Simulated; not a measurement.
**Run report: Ti, single-point calculation (part 1 of 2)**

Ti (slab, 10 atoms in the cell), computed with DFT PBE, scalar-relativistic, plane waves, PAW, no spin polarisation.

The structure derives from a Materials Project entry. It belongs to a series of runs on one base structure; here: (0 0 1) slab cut from the bulk. Figures and captions count atoms from 1; the log counts them from 0 in places.

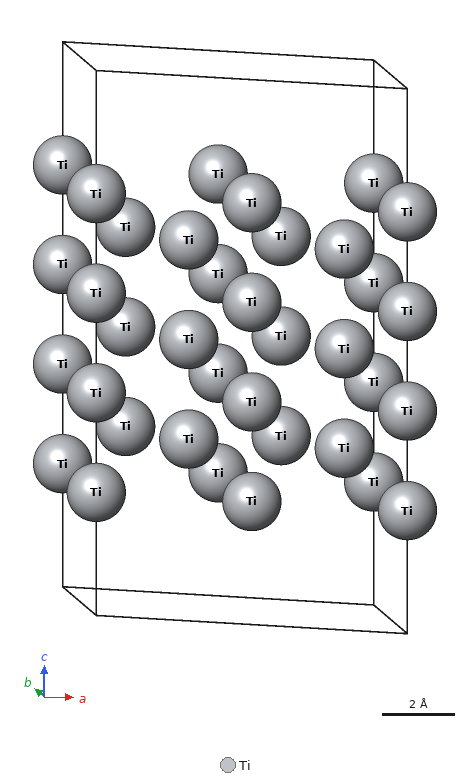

**Figure 1.** The input geometry (spheres-only view of the 2 × 1 repeat of the cell, with the vacuum cut short, seen slightly off an axis). An atom can appear more than once, as a periodic image.

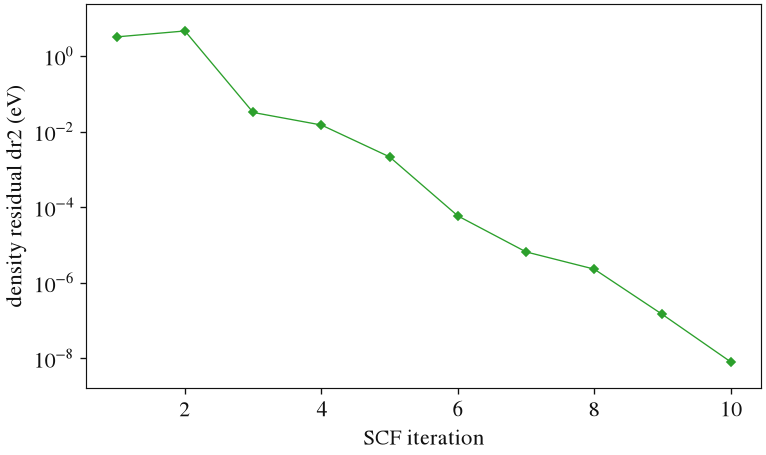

**Figure 2.** Convergence of the self-consistent field: density residual dr2 against the SCF iteration. The residual falls almost steadily, with no more than small rises.

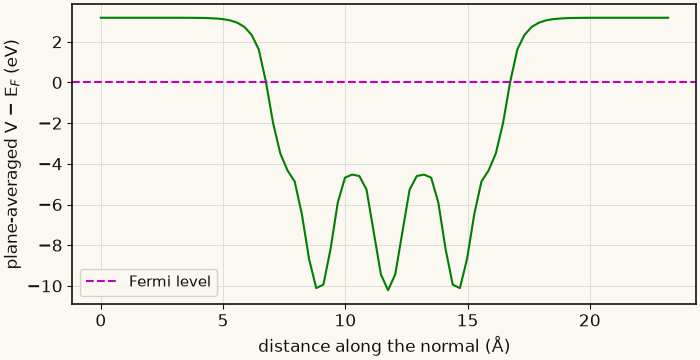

**Figure 3.** Plane average of the electrostatic potential energy of an electron across the cell, from the Fermi level. The vacuum level lies 3.18 eV above the Fermi level.

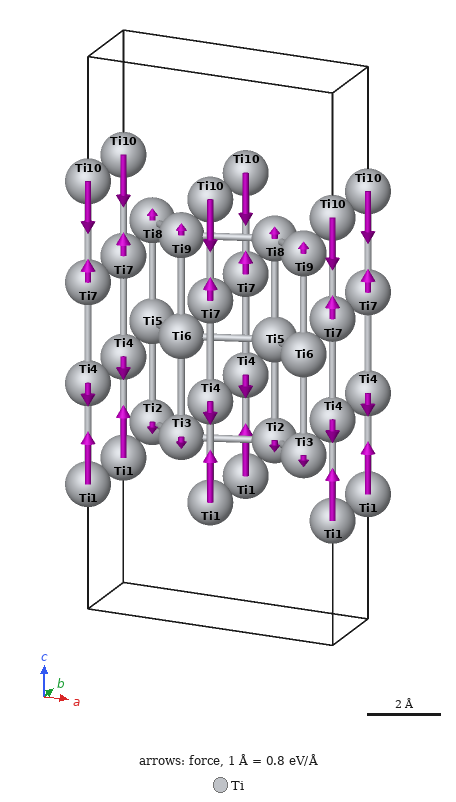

**Figure 4.** Forces on the atoms as pink arrows (ball-and-stick view of the 2 × 1 repeat of the cell, with the vacuum cut short, seen slightly off an axis; atoms are numbered from 1 in the order of the input). The largest act on Ti1, Ti10 (1.19 eV/Å); Ti4, Ti7 (0.53 eV/Å). The geometry is not a stationary point of this energy.

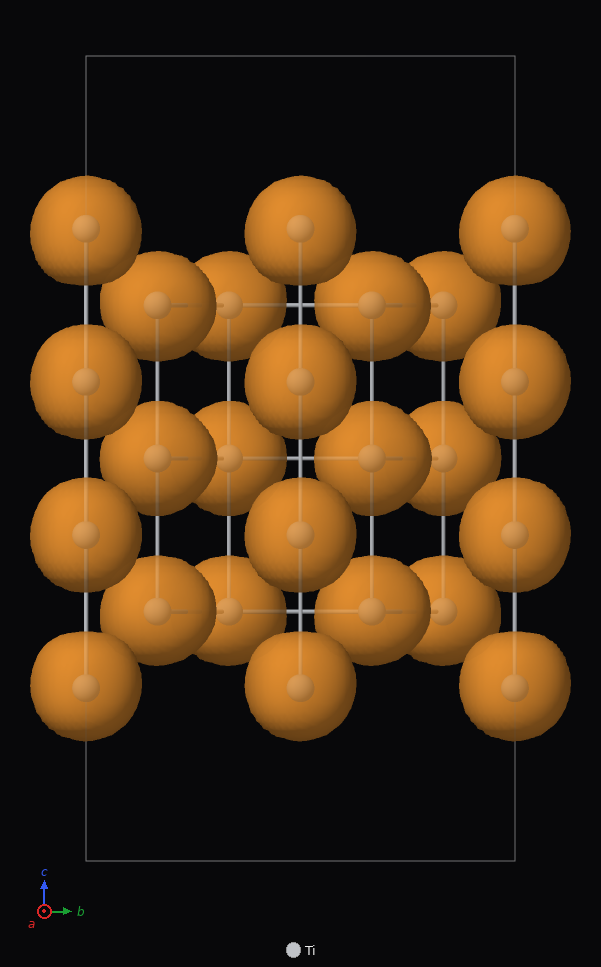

**Figure 5.** Isosurface of the valence pseudo-density at 0.3 e/Å³ (orange), seen along the a axis. Sticks mark near contacts. At this value the density breaks into separate islands; it holds about 80 % of the electrons treated as valence (semicore included). It is pinched off along the Ti–Ti (2.64 Å) and Ti–Ti (2.83 Å) contacts. On the grid the lowest density along these lines, outside the cores, is 0.21 e/Å³ (Ti–Ti, 2.64 Å) and 0.2 e/Å³ (Ti–Ti, 2.83 Å). The plotted fields are those of the smooth pseudo-waves, so they aren't physical inside the PAW spheres.

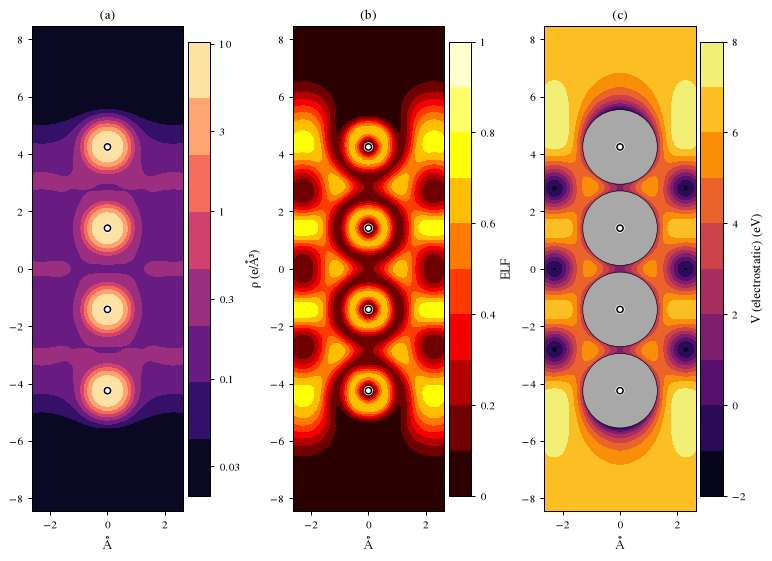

**Figure 6.** (a) valence pseudo-density; (b) electron localisation function; (c) electrostatic potential energy of an electron on the (010) plane of the calculation cell, a cut from vacuum to vacuum. Circles mark the nuclei in the plane (Ti). Grey discs, where drawn, cover atomic cores. Ti–Ti (2.83 Å): ρ at the midpoint is about 0.2 e/Å³; the ELF is about 0.20 at the midpoint (no shared electron pair). The density dies away to nearly zero in the vacuum. The strong features right at Ti lie inside the PAW spheres (semicore, d or f shells) and say nothing about bonding.

The input and output of the run follow.

### Input
```yaml
crystal:
  lattice:
    - [4.5795363014, 0.0, 0.0]
    - [-2.2897681507, 3.9659947746, 0.0]
    - [0.0, 0.0, 23.4965179408]
  atoms:
    - { symbol: Ti, position: [0.0, 0.0, 0.3191962323] }
    - { symbol: Ti, position: [0.3333333333, 0.6666666667, 0.3794641549] }
    - { symbol: Ti, position: [0.6666666667, 0.3333333333, 0.3794641549] }
    - { symbol: Ti, position: [0.0, 0.0, 0.4397320774] }
    - { symbol: Ti, position: [0.3333333333, 0.6666666667, 0.5] }
    - { symbol: Ti, position: [0.6666666667, 0.3333333333, 0.5] }
    - { symbol: Ti, position: [0.0, 0.0, 0.5602679226] }
    - { symbol: Ti, position: [0.3333333333, 0.6666666667, 0.6205358451] }
    - { symbol: Ti, position: [0.6666666667, 0.3333333333, 0.6205358451] }
    - { symbol: Ti, position: [0.0, 0.0, 0.6808037677] }
basis:
  ecutwfc: 420
kpoints:
  mp_grid: { grid: [9, 9, 1] }
hamiltonian:
  xc: pbe
scf:
  occupations: { method: gaussian, width: 0.1 }
output:
  forces: true
  stress: true
  eigenvalues: true
  write_density: true
  write_potential: true
  elf: true
  volumetric_format: npy
efield:
  axis: 3
  dipole_correction: true
  ramp_width: 0.04
```

Command:
```bash
dft run input.yaml --threads 1 --pin off --max-ram 2560MiB --backend cpu --events-out ev --progress --plain --runs-dir out
```

### Output
```
Engine: dft, x86_64-unknown-linux-gnu
Pseudopotentials: kind: paw
Pseudopotential: Ti, paw, valence charge 12, recommended cutoff 420 eV (normal), Ti.paw
Functional definition: PBE
  parameter kappa = 0.804
  parameter beta = 0.06672455060314922
  exchange = pbe_x(kappa = kappa, mu = beta*pi^2/3)
  correlation = pbe_c(beta = beta)
Crystal: 10 atoms, lattice volume = 426.754 Å³
Basis set: ecut = 420 eV, 8377 PW (Γ), exchange–correlation on 64×64×320 points (8 copies of the dense FFT grid, shifted against one another)
Bands: 72, of which v1, the nominal top of the filled ones, is band 60 counted from 1 (59 counted from 0)
Symmetry: 12 space group operations
k-points: 12 of 81
Non-local potential: Ti, projectors of the file, l = 0: 3, l = 1: 2, l = 2: 3, l = 3: 1
PAW form: soft (Blöchl's): semilocal exchange-correlation on the pseudo side does not see the compensation charge
PAW one-centre angular grid: Ti, 590 points (default); XC on 64 Gauss nodes
Initial density: superposition of atomic densities (neutral atoms: chi_scale 0, normalization atom), corrected by the library's trained network
Initial wavefunctions: pseudopotential atomic-orbital guess
Functional: x = pbe(κ = 0.804, μ = 0.2195149727645171), c = pbe(β = 0.06672455060314922)
```

The PBE single point behind this (10 atoms in its input) took 77 s (wall time) on one thread of Intel Xeon at 2.5 GHz (Skylake/Cascade Lake), with a peak memory of 0.72 GiB. The host was shared, and the program was a development build.
